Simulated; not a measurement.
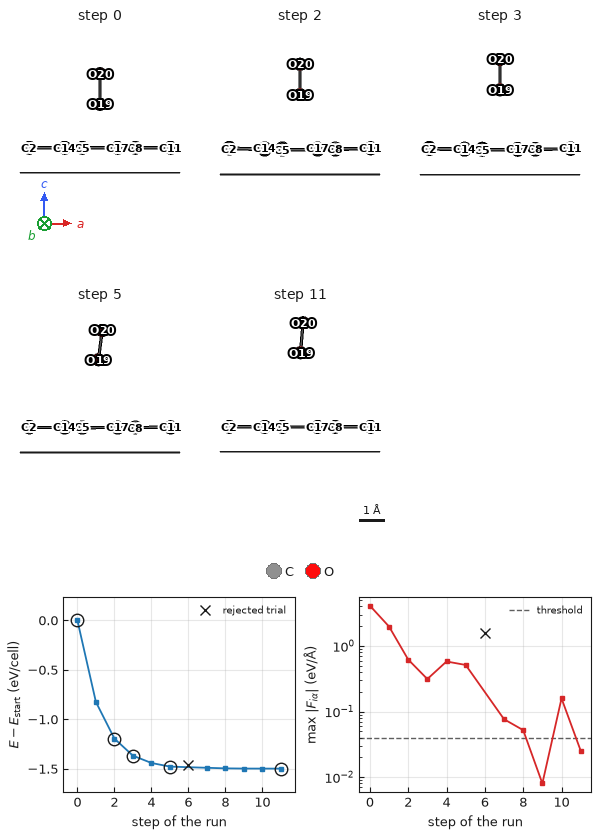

Frames of a constrained relaxation of a slab of composition C9O (cut from the R-3m phase), marked on the history of the run. The picture is a ball-and-stick view of the cell of the calculation, outlined in the plane, without the vacuum (origin shifted), seen along the b axis.

Case: 1 O2 a cell, upright, over a hollow C-C site. The slab is the (0 0 1) face of C with O2 on it. 1 atoms are held fixed.

Method: DFT PBE+D3(BJ), scalar-relativistic, plane waves, PAW.

Input file:
```yaml
crystal:
  lattice:
    - [7.3951485247, 0.0, 0.0]
    - [-3.6975742623, 6.4043864871, 0.0]
    - [0.0, 0.0, 19.2365100066]
  atoms:
    - { symbol: C, position: [0.5555555556, 0.4444444444, 0.4158758526] }
    - { symbol: C, position: [0.5555555556, 0.7777777778, 0.4158758526] }
    - { symbol: C, position: [0.5555555556, 0.1111111111, 0.4158758526] }
    - { symbol: C, position: [0.8888888889, 0.4444444444, 0.4158758526] }
    - { symbol: C, position: [0.8888888889, 0.7777777778, 0.4158758526] }
    - { symbol: C, position: [0.8888888889, 0.1111111111, 0.4158758526] }
    - { symbol: C, position: [0.2222222222, 0.4444444444, 0.4158758526] }
    - { symbol: C, position: [0.2222222222, 0.7777777778, 0.4158758526] }
    - { symbol: C, position: [0.2222222222, 0.1111111111, 0.4158758526] }
    - { symbol: C, position: [0.4444444444, 0.2222222222, 0.4159595479] }
    - { symbol: C, position: [0.4444444444, 0.5555555556, 0.4159595479] }
    - { symbol: C, position: [0.4444444444, 0.8888888889, 0.4159595479] }
    - { symbol: C, position: [0.7777777778, 0.2222222222, 0.4159595479] }
    - { symbol: C, position: [0.7777777778, 0.5555555556, 0.4159595479] }
    - { symbol: C, position: [0.7777777778, 0.8888888889, 0.4159595479] }
    - { symbol: C, position: [0.1111111111, 0.2222222222, 0.4159595479] }
    - { symbol: C, position: [0.1111111111, 0.5555555556, 0.4159595479] }
    - { symbol: C, position: [0.1111111111, 0.8888888889, 0.4159595479] }
    - { symbol: O, position: [0.0, 0.0, 0.5069323907], spin: 2.0 }
    - { symbol: O, position: [0.0, 0.0, 0.571128027] }
basis:
  ecutwfc: 420
kpoints:
  mp_grid: { grid: [3, 3, 1] }
hamiltonian:
  xc: pbe
  dispersion: d3bj
scf:
  occupations: { method: gaussian, width: 0.05 }
output:
  forces: true
  eigenvalues: true
  populations: true
  write_density: true
  write_potential: true
  elf: true
  volumetric_format: npy
magnetization:
  spin_polarized: true
relax:
  adjacent_minimum: "off"
  f_tol: 0.04
  max_steps: 100
  constraints: [{ sites: [0] }]
efield:
  axis: 3
  dipole_correction: true
  ramp_width: 0.04
```

Command:
```bash
dft run input.yaml --threads 2 --pin off --max-ram 5120MiB --backend cpu --events-out ev --progress --plain --runs-dir out
```

Q: Describe the path.

A: The energy falls by 1.497 eV per cell of the calculation in 10 accepted moves (11 points after the start). The largest force component goes from 4.1 to 0.025 eV/Å. The line search rejected the trial step at point 6 of the run, counted from 0. The forces were under the threshold at step 9 (counted from 0), but the run went on from there. The largest moves, 1.24 Å, are those of O19 and O20. O19 goes along the normal (+c). C stays in place. The lattice vectors keep their values. Some distances before and after: O19–O20 1.235 → 1.224 Å. The run took 9.3 min on 2 threads of Arm Neoverse V1 (shared host), peak memory 1.3 GiB. From step 0 to 2: O19 moves most (0.39 Å), energy −1.194 eV per cell of the calculation. From step 2 to 3: O atoms move most (0.19 Å), energy −0.172 eV per cell of the calculation. From step 3 to 5: O19 moves most (0.39 Å), energy −0.111 eV per cell of the calculation. From step 5 to 11: O19 moves most (0.33 Å), energy −20.3 meV per cell of the calculation.

```tsv
step	E − E(0), meV/atom	largest force component, eV/Å	note
0	0.00	4.1211	
1	-41.18	1.9806	
2	-59.69	0.6212	
3	-68.30	0.3133	
4	-71.99	0.5800	
5	-73.83	0.5135	
6	-73.22	1.5922	rejected
7	-74.43	0.0765	
8	-74.71	0.0521	
9	-74.81	0.0080	
10	-74.83	0.1587	
11	-74.85	0.0253
```

Limits of the set-up: the periodic images lie only 7.4 Å apart, so the values are limited by the cell's size.
